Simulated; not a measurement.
## Energy of PtSe₂ along a shift of atoms along one path

System: PtSe₂ (3 atoms in the cell).
Method: DFT LDA+D3(BJ), scalar-relativistic, plane waves, PAW, PAW set soft_1, no spin polarisation.

The 6 runs differ only in the geometry, by a shift of atoms along one path in a fixed cell. The shift s is measured from run 4: Se2 moves along the Cartesian direction (0.00, 1.00, 0.00), and Se3 with it in fixed proportion. The structure derives from an entry of the Crystallography Open Database.

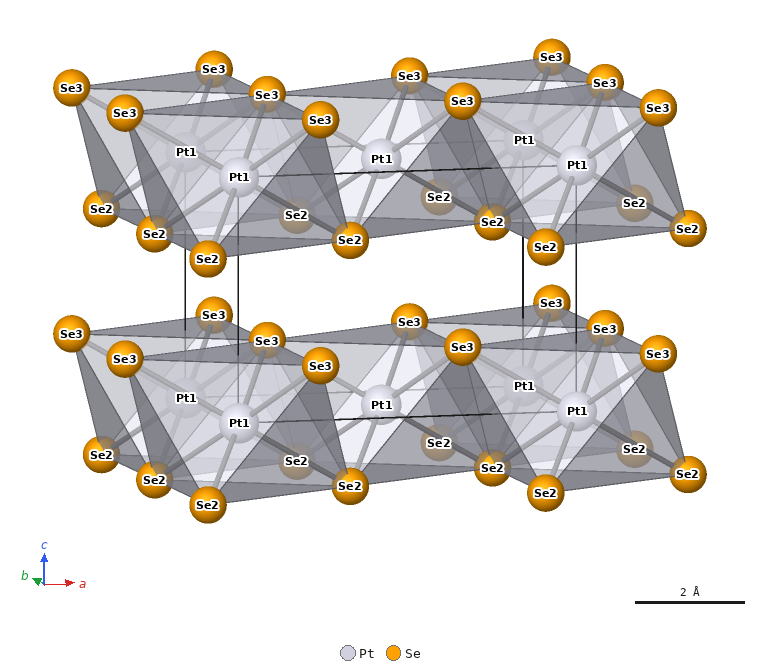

Figure 1. The structure of run 4 (polyhedral view of the cell 2 times as large as that of the calculation, set on its symmetry axes, seen slightly off an axis; polyhedra are completed across the faces of the cell; atoms are numbered from 1 in the order of the input).

**Input of run 4**
```yaml
crystal:
  lattice:
    - [3.7150659741, 0.0, 0.0]
    - [-1.8575329871, 3.2173415103, 0.0]
    - [0.0, 0.0, 4.5588344719]
  atoms:
    - { symbol: Pt, position: [-0.0107437618, 0.0, 0.0] }
    - { symbol: Se, position: [0.3466036226, 0.6666666667, 0.274978214] }
    - { symbol: Se, position: [0.6799369559, 0.3333333333, 0.725021786] }
basis:
  ecutwfc: 420
kpoints:
  mp_grid: { grid: [12, 12, 10] }
hamiltonian:
  xc: lda
  pseudopotentials: { kind: paw, paw: { folder: soft_1 } }
  dispersion: d3bj
scf:
  occupations: { method: gaussian, width: 0.15 }
output:
  forces: true
  stress: true
  eigenvalues: true
```

Command:
```bash
dft run input.yaml --threads 1 --pin off --max-ram 2048MiB --backend cpu --events-out ev --progress --plain --runs-dir out
```

Lattice vectors (Å) and fractional positions of run 4:
```
   3.715066    0.000000    0.000000
  -1.857533    3.217342    0.000000
   0.000000    0.000000    4.558834
Pt -0.010744  0.000000  0.000000
Se  0.346604  0.666667  0.274978
Se  0.679937  0.333333  0.725022
```

Run 5 differs from it as follows:
```diff
-    - { symbol: Se, position: [0.3466036226, 0.6666666667, 0.274978214] }
-    - { symbol: Se, position: [0.6799369559, 0.3333333333, 0.725021786] }
+    - { symbol: Se, position: [0.3554152454, 0.6842899124, 0.274978214] }
+    - { symbol: Se, position: [0.671125333, 0.3157100876, 0.725021786] }
```

**Results, with one run withheld**

```csv
run,shift s of Se2 (Å),"free energy per atom, from the lowest run given (meV)",pressure (GPa),force along the path (eV/Å)
1,−0.0850,18.08,1.32,1.443
2,−0.0567,7.10,0.92,0.890
3,−0.0283,1.16,0.69,0.368
4,0.0000,0.00,0.64,−0.114
5,0.0567,?,?,?
6,0.0850,20.25,1.53,−1.240
```

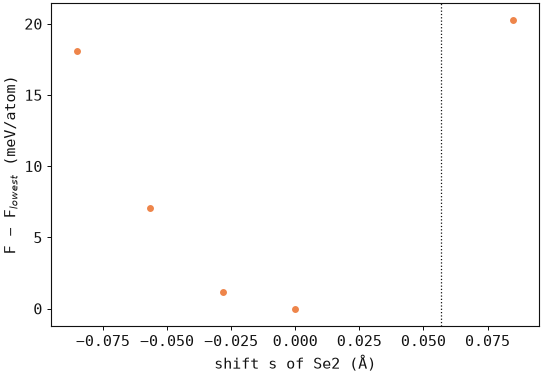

Figure 2. Free energy per atom of the runs given; the dotted line marks run 5.

Estimate the energy of run 5 from the others.

A cubic polynomial in the coordinate, fitted to the 5 runs given, misses them by at most 0.02 meV per atom. With x = s + 0.0170, it reads F = 0.16846 − 57.417 x + 2815.4 x² − 3159.6 x³ (meV per atom). At run 5 it gives 9.96 meV per atom, and the run itself gives 10.07. The slope of the fit gives a force −dF/ds of −0.918 eV/Å along the path (summed over the atoms that move), and the printed forces give −0.913 eV/Å. The fit has its minimum at s = −0.0066 Å.

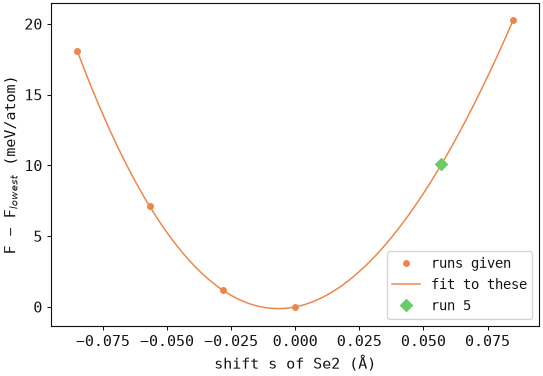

Figure 3. The fit and the withheld run.

**Output, shortened to warnings, some set-up lines, iterations and results (run 5)**
```
Warning: [file] the record states the generating functional pbe (its physics header spells it `PBE`), which answers neither for hamiltonian.xc's functional nor for the lda family's — results may be inconsistent (PPs are generated against a specific XC)
Warning: [file] the record states the generating functional pbe (its physics header spells it `PBE`), which answers neither for hamiltonian.xc's functional nor for the lda family's — results may be inconsistent (PPs are generated against a specific XC)
Warning: the engine holds no damping parameters fitted to this dispersion correction and functional, so the run takes those fitted to pbe (hamiltonian.dispersion, under Limitations)
Basis set: ecut = 420 eV, 1059 PW (Γ)
Symmetry: 2 space group operations
k-points: 398 of 1440 (time reversal used)
Initial density: superposition of atomic densities (chi_scale 0.1, normalization cell, long waves kept (reshape's long-wave potential 0.00 eV rms))
[...]
SCF iter   1: F=—  HF=-23015.764348 eV  |F-HF|=—  |Δ(HF+E_count)|=         —  Δρ=5.08e-2  dr2=6.85e-1  ethr=3.10e-3  ⟨swp⟩=5.1  Hψ=43704  notcnv=0
SCF iter   2: F=—  HF=-23015.606889 eV  |F-HF|=—  |Δ(HF+E_count)|=   1.57e-1  Δρ=2.49e-2  dr2=1.94e-1  ethr=1.37e-3  ⟨swp⟩=2.0  Hψ=16818  notcnv=0  defer=220
SCF iter   3: F=—  HF=-23015.557533 eV  |F-HF|=—  |Δ(HF+E_count)|=   4.94e-2  Δρ=8.35e-3  dr2=3.37e-2  ethr=3.87e-4  ⟨swp⟩=2.0  Hψ=13636  notcnv=0  defer=220
SCF iter   4: F=—  HF=-23015.548573 eV  |F-HF|=—  |Δ(HF+E_count)|=   8.96e-3  Δρ=1.39e-3  dr2=2.35e-3  ethr=6.74e-5  ⟨swp⟩=3.0  Hψ=21839  notcnv=0  defer=220
SCF iter   5: F=—  HF=-23015.547918 eV  |F-HF|=—  |Δ(HF+E_count)|=   6.54e-4  Δρ=7.98e-4  dr2=5.82e-4  ethr=4.70e-6  ⟨swp⟩=2.0  Hψ=20071  notcnv=0  defer=220
SCF iter   6: F=—  HF=-23015.547721 eV  |F-HF|=—  |Δ(HF+E_count)|=   1.98e-4  Δρ=2.38e-4  dr2=5.62e-5  ethr=1.16e-6  ⟨swp⟩=2.0  Hψ=20091  notcnv=0  defer=220
SCF iter   7: F=—  HF=-23015.547709 eV  |F-HF|=—  |Δ(HF+E_count)|=   1.14e-5  Δρ=4.70e-5  dr2=1.87e-6  ethr=1.12e-7  ⟨swp⟩=2.0  Hψ=15538  notcnv=0  defer=220
SCF iter   8: F=—  HF=-23015.547709 eV  |F-HF|=—  |Δ(HF+E_count)|=   3.03e-7  Δρ=1.95e-5  dr2=3.32e-7  ethr=3.74e-9  ⟨swp⟩=2.0  Hψ=20473  notcnv=0  defer=220
SCF iter   9: F=-23015.547709 eV  HF=-23015.547709 eV  |F-HF|=4.26e-9  |Δ(HF+E_count)|=   7.09e-8  Δρ=6.84e-6  dr2=2.24e-8  ethr=2.00e-10  ⟨swp⟩=7.1  Hψ=53381  notcnv=0
SCF 1 converged in 9 iterations: F = -23015.547709 eV  dr2 = 2.24e-8
SCF converged after 9 iterations
Free energy (F): -23015.547709 eV
Harris-Foulkes:  -23015.547709 eV  (|F-HF|=4.26e-9)
Internal energy: -23015.538768 eV  (E = F + TS)
E sigma→0 (E₀):  -23015.543238 eV
Entropy (-TS):   -0.008941 eV (-2.980 meV/atom)
Fermi energy:    14.717325 eV
--- Per-component energies (eV) ---
  E_band       = -897.275686
  E_kinetic    = 823.849462
  E_local      = -6521.794061  (includes V_loc(G=0)·N_el)
  E_nonlocal   = -488.265447
  E_hartree    = 3229.691918
  E_xc         = -403.180716
  E_vxc        = -455.668626  (∫ρ·V_xc dr)
  E_paw        = -13299.597851  (= ΣΔE_a)
  E_vpaw       = -714.777683  (= ΣTr[D̂ρ^β])
  E_aug_tail   = 0.000357  (compensation charges beyond the density's cutoff)
  E_ewald      = -6359.533670
  E_disp       = -1.607387  (pairwise vdW)
  E_core_change = 4.898628  (= ΣΔE_core)
  E_smearing   = -0.008941  (= −TS)
  E_closure    = 0.000000  (closes the sum)
  Σ components = -23015.547709   (vs F -23015.547709, Δ=0.00e0)
--- Forces (eV/Å), atoms counted from 1 ---
  atom   1  Pt     1.61877749     0.00000000    -0.00000000
  atom   2  Se    -0.80938314    -0.45631321     0.13782055
  atom   3  Se    -0.80938314     0.45631321    -0.13782055
  max |Σ_I F_I| component: 1.12e-5 eV/Å
--- Stress (GPa, compression-positive) ---
        2.454377       0.000000       0.000000
        0.000000      -0.301345      -2.708849
        0.000000      -2.708849       1.056642
  P = ⅓ Tr σ = 1.0699 GPa (10.699 kbar)
```

Notes on the run: the PAW datasets were made with another functional; the dispersion correction has no parameters fitted for this combination and takes those fitted for PBE. Spin–orbit coupling is left out, which matters for Pt.

Cost: 6 timed runs behind this (LDA+D3(BJ) single point; inputs of 3 atoms) took 62 to 64 s of wall time each (median 63 s), on one thread of Arm Neoverse V1. The hosts were shared, and the program was a development build.
